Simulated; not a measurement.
## Run report: C, field-gradient calculation

- system: C (Fd-3m, 2 atoms in the cell)
- method: DFT, LDA, PAW with the program's default frozen-core files, scalar-relativistic, no spin polarisation

The structure derives from an entry of the Crystallography Open Database. It belongs to a series of runs on one base structure; here: volume scaled by 1.01, PAW files. Figures and captions count atoms from 1; the log counts them from 0 in places.

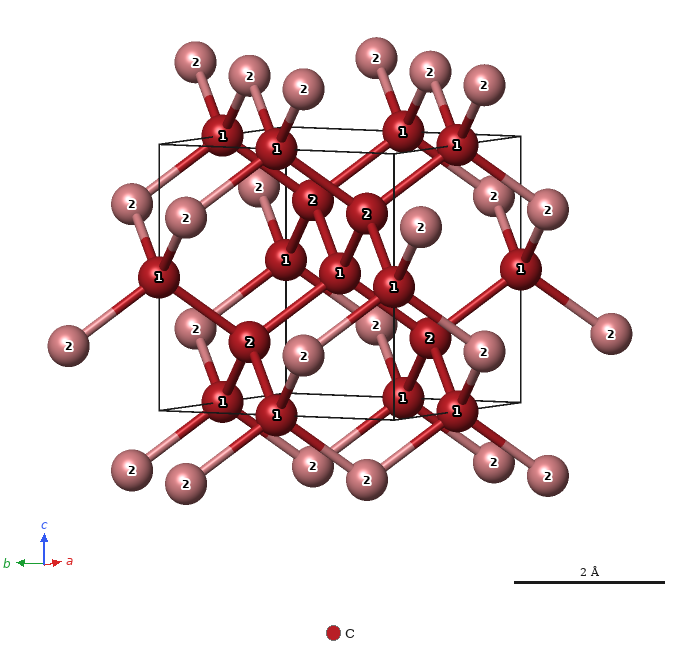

The input geometry (ball-and-stick view of the cell 4 times as large as that of the calculation, set on its symmetry axes, seen at an oblique angle; neighbours outside the cell are drawn fainter; atoms are numbered from 1 in the order of the input).

## Results in brief

- outcome: converged
- space group (tolerance 0.01 Å): Fd-3m (227)
- electrons treated: 8
- free energy: −485.9605 eV
- Fermi energy: 14.912 eV
- gap on the k-point mesh: 4.08 eV
- pressure: −17.21 GPa
- field gradient V_zz (10²¹ V/m²): zero at all sites
- largest force (length of the vector): under 0.001 eV/Å
- hardware: 1 thread of Arm Neoverse V1, 24 GiB of memory available, shared host
- wall time: 1.9 s
- peak memory: 0.28 GiB

## Remarks

The cell is under a tension of 17.2 GPa at this level, so it is not at its volume of zero pressure.

## The input
```yaml
crystal:
  lattice:
    - [0.0, 1.7893249605, 1.7893249605]
    - [1.7893249605, 0.0, 1.7893249605]
    - [1.7893249605, 1.7893249605, 0.0]
  atoms:
    - { symbol: C, position: [0.5, 0.5, 0.5] }
    - { symbol: C, position: [0.75, 0.75, 0.75] }
kpoints:
  mp_grid: { grid: [16, 16, 16] }
scf:
  occupations: { method: fermi_dirac, width: 0.03 }
hamiltonian:
  xc: lda
  pseudopotentials: { kind: paw }
output:
  forces: true
  stress: true
  eigenvalues: true
  efg: { contact_densities: true }
  write_density: true
  write_potential: true
  elf: true
  volumetric_format: npy
```

Command:
```bash
dft run input.yaml --threads 1 --pin off --max-ram 3072MiB --backend cpu --events-out ev --progress --plain --runs-dir out
```

## Output
```
Engine: dft, aarch64-unknown-linux-gnu
Pseudopotentials: kind: paw
Pseudopotential: C, paw, valence charge 4, recommended cutoff 420 eV (normal), C.paw
Functional definition: SPW92
  exchange = slater_x
  correlation = pw_c
Crystal: 2 atoms, lattice volume = 11.458 Å³
Basis set: ecut = 420 eV, 229 PW (Γ)
Bands: 8, of which v1, the nominal top of the filled ones, is band 4 counted from 1 (3 counted from 0)
Symmetry: 48 space group operations
Space group: Fd-3m (ITA 227), of the structure as read, at distance tolerance 2.3e-5 Å
k-points: 145 of 4096
Non-local potential: C, projectors of the file, l = 0: 2, l = 1: 2, l = 2: 1
PAW form: soft (Blöchl's): semilocal exchange-correlation on the pseudo side does not see the compensation charge
PAW frozen core: C, regenerated for the run's functional, and the local potential with it (the file was generated under x = pbe(κ = 0.804, μ = 0.2195149727645171), c = pbe(β = 0.06672455060314922))
PAW one-centre angular grid: C, 110 points (default); XC on 64 Gauss nodes
Initial density: superposition of atomic densities (neutral atoms: chi_scale 0, normalization atom), corrected by the library's trained network
Initial wavefunctions: pseudopotential atomic-orbital guess
Functional: x = slater, c = lda
SCF iter   1: F=—  HF=-485.961096 eV  |F-HF|=—  |Δ(HF+E_count)|=         —  Δρ=7.02e-3  dr2=1.92e-3  ethr=1.77e-3  ⟨swp⟩=4.8  Hψ=7486  notcnv=0
preconditioner: auto → none  [insulator: Δε(μ)=4.077 eV  Ē_g=19.334 eV  σ=0.030 eV  W_gap=1.00  n_scr=0 (ndim 8)  ℏωp=31.0 eV  f_vac=0.000  D(μ)=0.00/eV (n_scr^D=0)  ε∞_Penn≈3.6]
SCF iter   2: F=—  HF=-485.960627 eV  |F-HF|=—  |Δ(HF+E_count)|=   4.69e-4  Δρ=3.30e-3  dr2=4.26e-4  ethr=2.40e-5  ⟨swp⟩=1.0  Hψ=2326  notcnv=0
SCF iter   3: F=—  HF=-485.960510 eV  |F-HF|=—  |Δ(HF+E_count)|=   1.17e-4  Δρ=1.05e-4  dr2=1.17e-6  ethr=5.32e-6  ⟨swp⟩=1.0  Hψ=1160  notcnv=0
SCF iter   4: F=—  HF=-485.960510 eV  |F-HF|=—  |Δ(HF+E_count)|=   5.98e-7  Δρ=2.15e-5  dr2=2.82e-8  ethr=1.47e-8  ⟨swp⟩=2.7  Hψ=1718  notcnv=0
iter 5 did not close the SCF: its close was put off for the readings that it lacked (scf_convergence_deferred on its scf_iter line)
SCF iter   5: F=-485.960510 eV  HF=-485.960510 eV  |F-HF|=5.98e-10  |Δ(HF+E_count)|=   3.88e-9  Δρ=3.66e-6  dr2=1.01e-9  ethr=3.52e-10  ⟨swp⟩=2.7  Hψ=1757  notcnv=0
SCF iter   6: F=-485.960510 eV  HF=-485.960510 eV  |F-HF|=5.34e-12  |Δ(HF+E_count)|=  4.35e-10  Δρ=6.09e-7  dr2=1.45e-11  ethr=1.26e-11  ⟨swp⟩=3.8  Hψ=4848  notcnv=0
SCF 1 converged in 6 iterations: F = -485.960510 eV  dr2 = 1.45e-11
  greatest PAW one-centre occupation: 0.634 electrons in one spin orbital (limit 2), on the C atom at site 1 (counted from 0), in its partial waves of l = 0
```

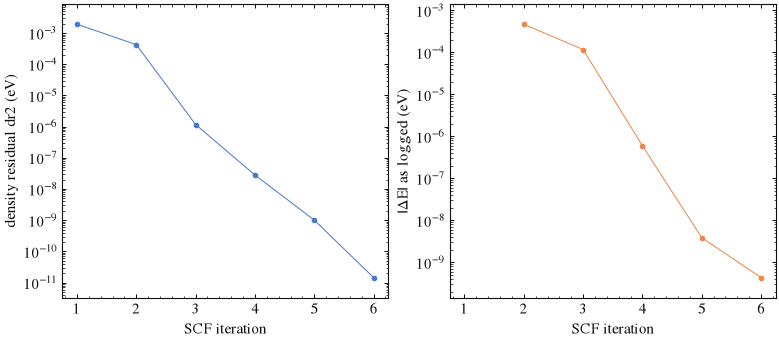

Convergence of the self-consistent field: density residual dr2 and size of the energy change against the SCF iteration. The residual falls at every step.

```
SCF converged after 6 iterations
Free energy (F): -485.960510 eV
Harris-Foulkes:  -485.960510 eV  (|F-HF|=5.34e-12)
Internal energy: -485.960510 eV  (E = F + TS)
E sigma→0 (E₀):  -485.960510 eV
Fermi energy:    14.912116 eV
--- Per-component energies (eV) ---
  E_band       = 32.278430
  E_kinetic    = 183.745791
  E_local      = -125.048224  (includes V_loc(G=0)·N_el)
  E_nonlocal   = 55.243967
  E_hartree    = 26.694204
  E_xc         = -96.484081
  E_vxc        = -120.088013  (∫ρ·V_xc dr)
  E_paw        = -183.434523  (= ΣΔE_a)
  E_vpaw       = -14.963499  (= ΣTr[D̂ρ^β])
  E_aug_tail   = 0.000022  (compensation charges beyond the density's cutoff)
  E_ewald      = -346.803331
  E_core_change = 0.125665  (= ΣΔE_core)
  E_smearing   = -0.000000  (= −TS)
  E_closure    = -0.000000  (closes the sum)
  Σ components = -485.960510   (vs F -485.960510, Δ=0.00e0)
--- Forces (eV/Å), atoms counted from 1 ---
  atom   1  C     -0.00000000     0.00000000    -0.00000000
  atom   2  C     -0.00000000     0.00000000     0.00000000
  max |Σ_I F_I| component: 9.83e-17 eV/Å
--- Stress (GPa, compression-positive) ---
      -17.211286       0.000000       0.000000
       -0.000000     -17.211286       0.000000
        0.000000       0.000000     -17.211286
  P = ⅓ Tr σ = -17.2113 GPa (-172.113 kbar)
--- PAW observables at the nuclei: V_zz in 10²¹ V/m², potentials from the cell's mean, atoms counted from 1 ---
  atom   1  C  V_zz =    -0.000000   η = 0.0000   by run symmetry: forbidden
            electrostatic potential = -418.993459 V   contact ρ = 849.732616 e/Å³
  atom   2  C  V_zz =    -0.000000   η = 0.0000   by run symmetry: forbidden
            electrostatic potential = -418.993459 V   contact ρ = 849.732616 e/Å³
--- Band table (eV; the first three rows and the last of 145) ---
  k-point 0: bands = ["-8.3113", "12.8837", "12.8837", "12.8837", "18.3946", "18.3946", "18.3946", "26.1544"]
  k-point 1: bands = ["-8.2039", "12.1627", "12.6954", "12.6954", "18.6384", "18.6384", "18.8338", "26.2340"]
  k-point 2: bands = ["-7.8826", "10.5088", "12.2362", "12.2362", "19.2390", "19.2390", "19.6702", "26.4688"]
  k-point 144: bands = ["1.1504", "1.1504", "4.6039", "4.6039", "23.2820", "23.2820", "25.0662", "25.0662"]
```

## File rho_z.tsv
```
# z_ang	rho[e/angstrom^3]
# format = dft-planar-average/11
# lattice	0.000000000	1.789324960	1.789324960
# lattice	1.789324960	0.000000000	1.789324960
# lattice	1.789324960	1.789324960	0.000000000
# sites	2
# site	6	1.789324960	1.789324960	1.789324960
# site	6	2.683987441	2.683987441	2.683987441
0.000000	4.632280e-1
0.140583	4.123217e-1
0.281165	3.896736e-1
0.421748	3.972802e-1
0.562331	4.344632e-1
0.702913	4.980446e-1
0.843496	5.835833e-1
0.984079	6.877323e-1
1.124661	8.073580e-1
1.265244	9.312891e-1
1.405826	1.034204e0
1.546409	1.085622e0
1.686992	1.067946e0
1.827574	9.873686e-1
1.968157	8.700576e-1
2.108740	7.459941e-1
2.249322	6.334669e-1
2.389905	5.383283e-1
```

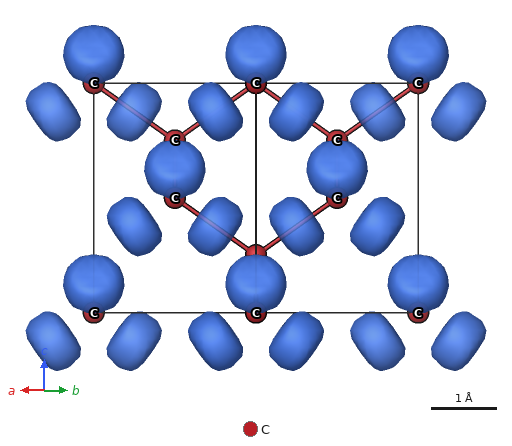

Isosurface of the electron localisation function at 0.75 (blue), seen along [110]. Only the valence region is drawn (cores and ρ < 0.01 e/Å³ removed). Sticks mark near contacts. The outline is the cell set on symmetry axes. Along the contacts the grid gives the following. C–C (1.55 Å): the ELF peaks at about 0.95 between the atoms (localised, shared-pair bonding). In a PAW calculation such maps are meaningful between the atoms, not at the nuclei.

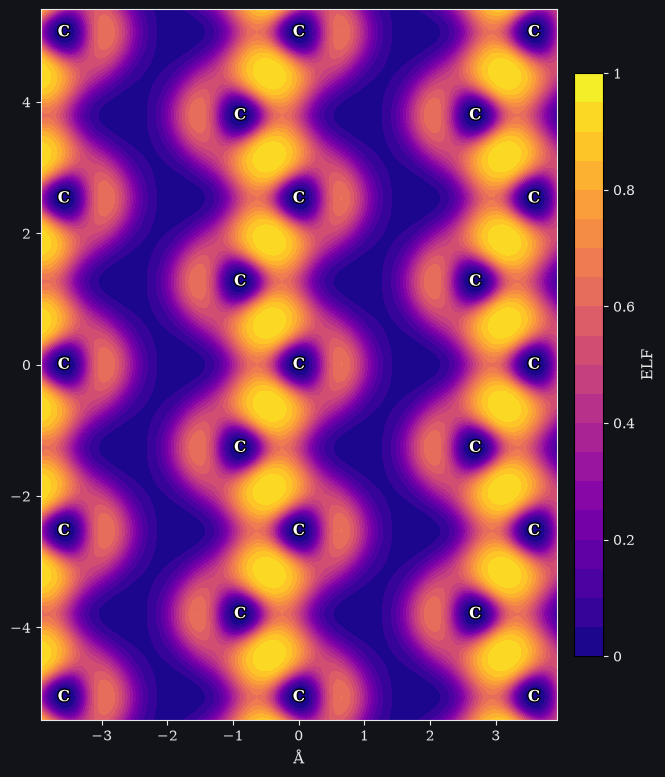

ELF on the (011) plane of the conventional cell. Atoms in the plane: C. C–C (1.55 Å): the ELF peaks at about 0.95 between the atoms (a covalent bond).
